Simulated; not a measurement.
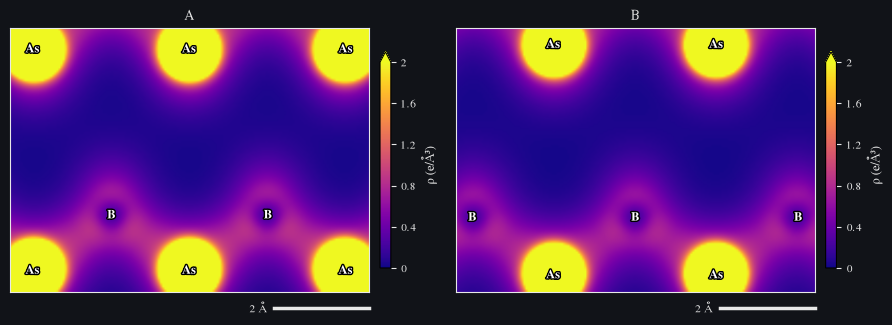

BAs. The valence electron density of two cells that differ in size, on the (11̄0) plane of each (indices in the axes of the calculation cell), at one length scale and on one colour scale: B has 14.4 Å³ an atom and A 12.8.

These are results of an electronic-structure code, Kohn-Sham DFT of a periodic cell, HISS, built-in PAW, not measurements.

Core electrons are frozen (PAW), and the valence fields are smoothed inside the atomic spheres.

The larger cell:

```xyz
2
Lattice="0.0000 2.4353 2.4353 2.4353 0.0000 2.4353 2.4353 2.4353 0.0000" Properties=species:S:1:pos:R:3 pbc="T T T"
As    3.6530    3.6530    3.6530
B     0.0000    0.0000    0.0000
```

The smaller cell: a = 3.309 Å, b = 3.309 Å, c = 3.309 Å, α = 60.00°, β = 60.00°, γ = 60.00°.

> What does the compression do to the bonding and the properties?

From the larger cell to the smaller, the shortest B–As contact goes from 2.11 to 2.03 Å, and the density at its midpoint from 0.77 to 0.86 e/Å³; the pressure goes from −10 to 8 GPa; the Kohn–Sham gap goes from 2.2 eV to 2.1 eV.

Run times: of two timed runs behind this (HISS single point; inputs of 2 atoms), the shorter took 7.5 s of wall time and the longer 9.6 s, on 2 threads of Arm Neoverse V2. The hosts were shared, and the program was a development build.
